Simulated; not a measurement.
Run report: GaP, single-point calculation

GaP (Imm2, 2 atoms in the cell), computed with DFT, PBE, plane waves, PAW, spin-polarised.

The structure derives from an entry of the Crystallography Open Database. Some settings of this run were made unusual or wrong on purpose. Figures and captions count atoms from 1; the log counts them from 0 in places.

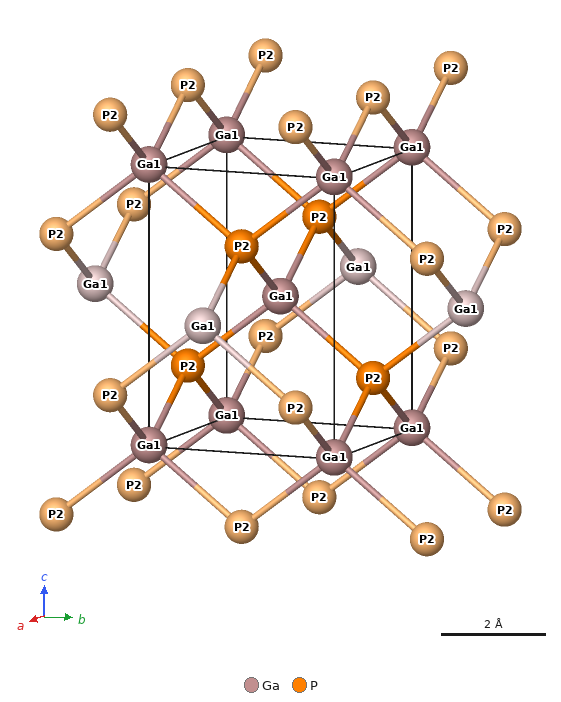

**Figure 1.** The structure as given in the input (ball-and-stick view of the cell 2 times as large as that of the calculation, set on its symmetry axes, seen slightly off an axis; neighbours outside the cell are drawn fainter; atoms are numbered from 1 in the order of the input). Near neighbours in the crystal (not all of them lie inside the picture): Ga has 4 P at 2.32 to 2.45 Å; P has 4 Ga at 2.32 to 2.45 Å.

The input:
```yaml
crystal:
  lattice:
    - [0.0, 2.7525368124, 2.7525368124]
    - [2.7525368124, 0.0, 2.7525368124]
    - [2.7525368124, 2.7525368124, 0.0]
  atoms:
    - { symbol: Ga, position: [-0.0060522384, -0.0060522384, 0.0060522384] }
    - { symbol: P, position: [0.763623796, 0.763623796, 0.736376204] }
basis:
  ecutwfc: 420
kpoints:
  mp_grid: { grid: [8, 8, 8] }
hamiltonian:
  xc: pbe
scf:
  occupations: { method: gaussian, width: 0.05 }
  max_iter: 75
output:
  forces: true
  eigenvalues: true
  stress: true
magnetization:
  spin_polarized: true
  initial_magnetization: 1
```

Hardware: 2 threads of Intel Xeon (Sapphire Rapids), 192 GiB of memory available, shared host.

Command:
```bash
dft run input.yaml --threads 2 --pin off --max-ram 5120MiB --backend cpu --events-out ev --progress --plain --runs-dir out
```

Log:
```
Engine: dft, x86_64-unknown-linux-gnu
Pseudopotentials: kind: paw
Pseudopotential: Ga, paw, valence charge 13, recommended cutoff 420 eV (normal), Ga.paw
Pseudopotential: P, paw, valence charge 5, recommended cutoff 420 eV (normal), P.paw
Functional definition: PBE
  parameter kappa = 0.804
  parameter beta = 0.06672455060314922
  exchange = pbe_x(kappa = kappa, mu = beta*pi^2/3)
  correlation = pbe_c(beta = beta)
Crystal: 2 atoms, lattice volume = 41.709 Å³
Basis set: ecut = 420 eV, 869 PW (Γ), exchange–correlation on 54×54×54 points (8 copies of the dense FFT grid, shifted against one another)
Bands: 14, of which v1, the nominal top of the filled ones, is band 9 counted from 1 (8 counted from 0)
Symmetry: 4 space group operations
Space group: Imm2 (ITA 44), of the structure as read, at distance tolerance 3.5e-5 Å
Magnetic group: BNS 44.229 (UNI 327), of the structure as read, at distance tolerance 3.5e-5 Å
k-points: 95 of 512 (time reversal used)
Non-local potential: Ga, projectors of the file, l = 0: 2, l = 1: 2, l = 2: 3, l = 3: 1
Non-local potential: P, projectors of the file, l = 0: 2, l = 1: 2, l = 2: 2
PAW form: soft (Blöchl's): semilocal exchange-correlation on the pseudo side does not see the compensation charge
PAW one-centre angular grid: Ga, 590 points (default); XC on 64 Gauss nodes
PAW one-centre angular grid: P, 110 points (default); XC on 64 Gauss nodes
Initial density: superposition of atomic densities (chi_scale 0.1, normalization cell)
Starting moments: Σ|m| = 1 μB on 2 of 2 sites
Initial wavefunctions: pseudopotential atomic-orbital guess
Functional: x = pbe(κ = 0.804, μ = 0.2195149727645171), c = pbe(β = 0.06672455060314922)
iter 1 solved again at ethr=2.85e-3 eV; its pass at ethr=3.10e-3 eV (dr2=5.14e-1 eV) is discarded
SCF iter   1: F=—  HF=-4538.066965 eV  |F-HF|=—  |Δ(HF+E_count)|=         —  Δρ=4.04e-2 (↑4.04e-2 ↓3.85e-2)  dr2=5.17e-1  dr2_m=4.90e-1  M=1.000 μB ∫|m|=1.000 μB  β_m=1.00  ethr=2.85e-3  ⟨swp⟩=1.0  Hψ=20362  notcnv=0
preconditioner: auto → Kerker (q_TF=auto, 2.372 Å⁻¹)  [metal: Δε(μ)=0.010 eV  Ē_g=15.508 eV  σ=0.050 eV  W_gap=0.11  n_scr=14 (ndim 8)  ℏωp=24.4 eV  f_vac=0.000  D(μ)=1.76/eV (n_scr^D=14)]
spin=Collinear: Kerker preconditioning applied to the charge; magnetization (m = ρ↑ − ρ↓) channel mixes plain (no charge-response kernel on spin).
SCF iter   2: F=—  HF=-4539.380641 eV  |F-HF|=—  |Δ(HF+E_count)|=         —  Δρ=2.58e-2 (↑2.07e-2 ↓2.58e-2)  dr2=6.37e-1  dr2_m=7.96e-2  M=0.000 μB ∫|m|=0.079 μB  β_m=0.30  ethr=2.85e-3  ⟨swp⟩=2.0  Hψ=3572  notcnv=0
Mixer restart at iter 2: flushing history
preconditioner: auto → none  [insulator: Δε(μ)=0.965 eV  Ē_g=15.903 eV  σ=0.050 eV  W_gap=1.00  n_scr=14 (ndim 8)  ℏωp=24.4 eV  f_vac=0.000  D(μ)=0.00/eV (n_scr^D=0)  ε∞_Penn≈3.4]
SCF iter   3: F=—  HF=-4539.387191 eV  |F-HF|=—  |Δ(HF+E_count)|=   6.55e-3  Δρ=1.62e-2 (↑1.43e-2 ↓1.62e-2)  dr2=1.64e-1  dr2_m=4.00e-2  M=0.000 μB ∫|m|=0.059 μB  β_m=0.30  ethr=2.85e-3  ⟨swp⟩=2.4  Hψ=3970  notcnv=0  defer=5
SCF iter   4: F=—  HF=-4539.434601 eV  |F-HF|=—  |Δ(HF+E_count)|=   4.74e-2  Δρ=8.97e-3 (↑8.97e-3 ↓8.38e-3)  dr2=2.34e-2  dr2_m=1.98e-2  M=0.000 μB ∫|m|=0.047 μB  β_m=0.30  ethr=9.12e-4  ⟨swp⟩=2.7  Hψ=4455  notcnv=0  defer=65
SCF iter   5: F=—  HF=-4539.468851 eV  |F-HF|=—  |Δ(HF+E_count)|=   3.43e-2  Δρ=5.26e-3 (↑5.26e-3 ↓4.90e-3)  dr2=4.20e-4  dr2_m=9.73e-3  M=0.000 μB ∫|m|=0.038 μB  β_m=0.30  ethr=1.30e-4  ⟨swp⟩=2.7  Hψ=4322  notcnv=0  defer=95
SCF iter   6: F=—  HF=-4539.485635 eV  |F-HF|=—  |Δ(HF+E_count)|=   1.68e-2  Δρ=3.64e-3 (↑3.64e-3 ↓3.55e-3)  dr2=6.96e-5  dr2_m=4.90e-3  M=0.000 μB ∫|m|=0.030 μB  β_m=0.30  ethr=2.33e-6  ⟨swp⟩=2.0  Hψ=4322  notcnv=0  defer=95
SCF iter   7: F=—  HF=-4539.494053 eV  |F-HF|=—  |Δ(HF+E_count)|=   8.42e-3  Δρ=2.56e-3 (↑2.56e-3 ↓2.55e-3)  dr2=2.53e-5  dr2_m=2.49e-3  M=0.000 μB ∫|m|=0.024 μB  β_m=0.30  ethr=3.87e-7  ⟨swp⟩=2.7  Hψ=4164  notcnv=0  defer=95
SCF iter   8: F=—  HF=-4539.498280 eV  |F-HF|=—  |Δ(HF+E_count)|=   4.23e-3  Δρ=1.83e-3 (↑1.82e-3 ↓1.83e-3)  dr2=3.98e-7  dr2_m=1.27e-3  M=0.000 μB ∫|m|=0.019 μB  β_m=0.30  ethr=1.40e-7  ⟨swp⟩=2.4  Hψ=3942  notcnv=0  defer=95
Mixer restart at iter 8: flushing history
spin-set hold released at iteration 8 (site moments contracting): the magnetisation degrees of freedom join the quasi-Newton model from the next iteration; the mixer history was flushed
SCF iter   9: F=—  HF=-4539.500405 eV  |F-HF|=—  |Δ(HF+E_count)|=   2.12e-3  Δρ=1.31e-3 (↑1.31e-3 ↓1.31e-3)  dr2=1.60e-7  dr2_m=6.58e-4  M=0.000 μB ∫|m|=0.015 μB  β_m=0.65  ethr=2.21e-9  ⟨swp⟩=4.0  Hψ=5504  notcnv=0  defer=95
SCF iter  10: F=—  HF=-4539.502615 eV  |F-HF|=—  |Δ(HF+E_count)|=   2.21e-3  Δρ=1.30e-4 (↑1.30e-4 ↓1.26e-4)  dr2=1.57e-8  dr2_m=6.24e-6  M=0.000 μB ∫|m|=0.003 μB  β_m=0.82  ethr=8.89e-10  ⟨swp⟩=4.1  Hψ=6943  notcnv=0  defer=95
SCF iter  11: F=—  HF=-4539.502627 eV  |F-HF|=—  |Δ(HF+E_count)|=   1.22e-5  Δρ=5.28e-5 (↑5.00e-5 ↓5.28e-5)  dr2=1.76e-8  dr2_m=1.01e-6  M=0.000 μB ∫|m|=0.001 μB  β_m=0.91  ethr=8.73e-11  ⟨swp⟩=10.1  Hψ=16319  notcnv=0
SCF iter  12: F=—  HF=-4539.502630 eV  |F-HF|=—  |Δ(HF+E_count)|=   2.56e-6  Δρ=7.24e-6 (↑6.58e-6 ↓7.24e-6)  dr2=1.18e-7  dr2_m=1.80e-9  M=0.000 μB ∫|m|=0.000 μB  β_m=0.72  ethr=8.73e-11  ⟨swp⟩=7.3  Hψ=13567  notcnv=0
SCF iter  13: F=—  HF=-4539.502630 eV  |F-HF|=—  |Δ(HF+E_count)|=   5.30e-8  Δρ=3.22e-6 (↑3.22e-6 ↓1.43e-6)  dr2=2.65e-9  dr2_m=1.75e-9  M=0.000 μB ∫|m|=0.000 μB  β_m=0.73  ethr=8.73e-11  ⟨swp⟩=3.0  Hψ=9735  notcnv=0
SCF iter  14: F=—  HF=-4539.502630 eV  |F-HF|=—  |Δ(HF+E_count)|=   1.77e-9  Δρ=8.71e-7 (↑4.91e-7 ↓8.71e-7)  dr2=4.00e-10  dr2_m=8.71e-11  M=0.000 μB ∫|m|=0.000 μB  β_m=0.63  ethr=1.47e-11  ⟨swp⟩=3.2  Hψ=6875  notcnv=0
SCF iter  15: F=-4539.502630 eV  HF=-4539.502630 eV  |F-HF|=2.91e-11  |Δ(HF+E_count)|=    0.00e0  Δρ=1.54e-7 (↑1.44e-7 ↓1.54e-7)  dr2=1.48e-12  dr2_m=8.28e-12  M=0.000 μB ∫|m|=0.000 μB  ethr=2.22e-12  ⟨swp⟩=2.9  Hψ=5814  notcnv=0
SCF 1 converged in 15 iterations: F = -4539.502630 eV  dr2 = 1.48e-12
  greatest PAW one-centre occupation: 0.994 electrons in one spin orbital (limit 2), on the Ga atom at site 0 (counted from 0), in its partial waves of l = 2
```

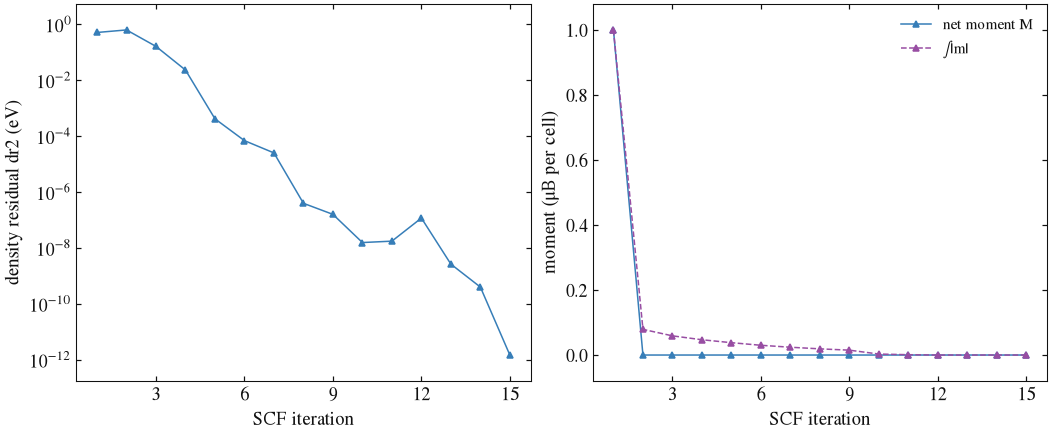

**Figure 2.** Convergence of the self-consistent field: density residual dr2 and magnetic moment against the SCF iteration. The residual comes down, with one marked jump up, by a factor of about 7, at step 12. The net moment goes from 1.0 to 0.0 μB per cell, and ∫|m| falls to zero.

```
WARN: the starting moments were not kept: the SCF closed with an absolute magnetisation of 3.6e-6 μB, where they sum to 1 μB in size (2 sites). That is at most 0.1 of that sum. Measured as dr2_m measures the in/out step, that magnetisation stands 1.3e-12 eV from none, at or under the dr2_threshold of 1.0e-7 eV: it is no larger than a step whose dr2_m would equal this threshold. The system may hold no moment; this SCF shows only that its start led to no more than that. To try another start: raise the starting moments (crystal.atoms[].spin, magnetization.per_species, magnetization.initial_magnetization, or on a non-collinear deck that types none of these the spinor_matrix: blocks that start its atoms; where the total moment is fixed, keep their sum and leave initial_magnetization as it is; typed ones take the place of any that the run laid by itself, positive ones on a crystal's lanthanoids without a Hubbard term where scf.initial_density.shell_occupations: [] is typed) or, if the notice of its spin-set hold's release reads "site moments contracting" or "site moments show no strong build", lengthen the hold (scf.mixing.spin_hold: { on: { confirm: 4 } }). Each may lead to a state that holds a moment. A second SCF, from the converged charge density, with the starting moments and any scf.initial_density.shell_occupations laid on it anew, would have followed, and was not run: the deck does not ask for one (magnetization.retry_lost_moments is false, the default). To let it run, set magnetization.retry_lost_moments: true and run the deck again, where that key's refused combinations let it; where memory then withholds it, that run's warning says so.
SCF converged after 15 iterations
Magnetization: 0.0000 μB (9.0000 up, 9.0000 down)
Absolute magnetization: 0.0000 μB (∫|ρ↑−ρ↓|, with the PAW one-centre terms)
Spin contamination: 0.0000 ħ² per cell (⟨S²⟩ above its minimum at these occupations)
Per-site moments (μB) at R_I (Å): [(-1.8877158842012832e-7, 0.958201864052286), (4.970482364839721e-7, 0.958201864052286)]
Free energy (F): -4539.502630 eV
Harris-Foulkes:  -4539.502630 eV  (|F-HF|=2.91e-11)
Internal energy: -4539.502630 eV  (E = F + TS)
E sigma→0 (E₀):  -4539.502630 eV
Fermi energy:    7.584105 eV
--- Per-component energies (eV) ---
  E_band       = -63.951423
  E_kinetic    = 185.465009
  E_local      = -2221.183145  (includes V_loc(G=0)·N_el)
  E_nonlocal   = 458.813472
  E_hartree    = 1025.324147
  E_xc         = -130.347212
  E_vxc        = -118.452308  (∫ρ·V_xc dr)
  E_paw        = -2558.491459  (= ΣΔE_a)
  E_vpaw       = -419.242645  (= ΣTr[D̂ρ^β])
  E_aug_tail   = -0.000090  (compensation charges beyond the density's cutoff)
  E_ewald      = -1299.083352
  E_smearing   = -0.000000  (= −TS)
  E_closure    = -0.000000  (closes the sum)
  Σ components = -4539.502630   (vs F -4539.502630, Δ=0.00e0)
--- Forces (eV/Å), atoms counted from 1 ---
  atom   1  Ga    -0.00000000     0.00000000     1.00606447
  atom   2  P      0.00000000     0.00000000    -1.00606334
  max |Σ_I F_I| component: 1.13e-6 eV/Å
--- Stress (GPa, compression-positive) ---
        0.565811       2.802735       0.000000
        2.802735       0.565811       0.000000
        0.000000       0.000000       0.119325
  P = ⅓ Tr σ = 0.4170 GPa (4.170 kbar)
--- Band table (eV; the first three rows and the last of 190) ---
  k-point 0 ↑: bands = ["-7.8082", "-7.8057", "-7.7825", "-7.7050", "-7.7037", "-5.5578", "6.3676", "6.7379", "7.0013", "8.2947", "10.4615", "10.5793", "10.8190", "15.3663"]
  k-point 1 ↑: bands = ["-7.8215", "-7.7971", "-7.7783", "-7.7051", "-7.7038", "-5.3622", "4.8926", "6.3947", "6.7657", "9.0637", "10.7977", "10.9538", "11.2486", "15.7388"]
  k-point 2 ↑: bands = ["-7.8452", "-7.7847", "-7.7697", "-7.7043", "-7.7027", "-4.8035", "2.7188", "5.9353", "6.3325", "8.8849", "11.2570", "11.7311", "12.8826", "15.4424"]
  k-point 94 ↓: bands = ["-7.9093", "-7.7487", "-7.7361", "-7.7243", "-7.6841", "-2.7579", "0.1417", "3.9728", "4.2689", "8.2013", "8.7793", "16.9265", "17.2097", "17.5795"]
```

What the run reported:

```tsv
quantity	value
outcome	converged
space group (tolerance 0.01 Å)	Imm2 (44)
electrons treated	18
free energy	−4539.5026 eV
Fermi energy	7.584 eV
gap on the k-point mesh	1.17 eV
net moment of the cell	0.00 μB
integrated absolute moment	0.00 μB
pressure	0.42 GPa
largest force (length of the vector)	1.006 eV/Å
wall time	13 s (CPU time 21 s)
peak memory	0.44 GiB
```

Remarks:

The input was spoiled on purpose: a spin that needn't suit the system (`magnetization`). It hardly changed the energy here: the run converged to that of the sound run within 1 meV per atom. The program warns: starting moments were lost or changed.
